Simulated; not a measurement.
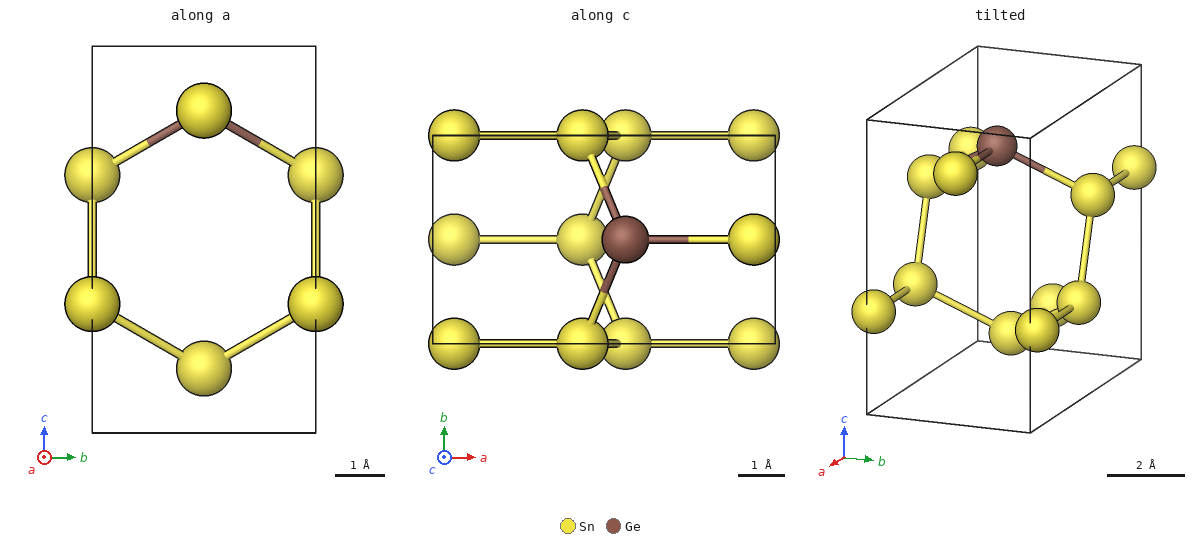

The image is a ball-and-stick drawing of a crystal, viewed along the a axis, along the c axis and slightly off an axis. The lines enclose the conventional unit cell; boundary atoms appear with their images. Cell: a = 7.586 Å, b = 4.614 Å, c = 7.991 Å, α = 90.00°, β = 90.00°, γ = 90.00°.

Summary of the structure:

- The material is Sn7Ge.
- The symmetry is that of Pm (No. 6), on a primitive monoclinic lattice.
- Cell content: 7 Sn, 1 Ge, that is 1 formula unit.
- Around each Ge lie four Sn in a tetrahedral arrangement at about 2.8 Å.
- Neighbours within bonding distance: Sn 4.
- The bonds build a three-dimensional framework.

Origin of the cell: a structure listed in the Materials Project, with elements exchanged, so it need not be a known form of the compound. Earlier steps of the study may have refined or changed the cell and positions. It was set up as input for a calculation with the program.

The PBE cell relaxation behind this (8 atoms in its input) was stopped at its time limit after 4.8 min of wall time on one thread of AMD EPYC 7R43 (Zen 3), with a peak memory of 1.4 GiB. The host was shared with other jobs. The program was a development build.
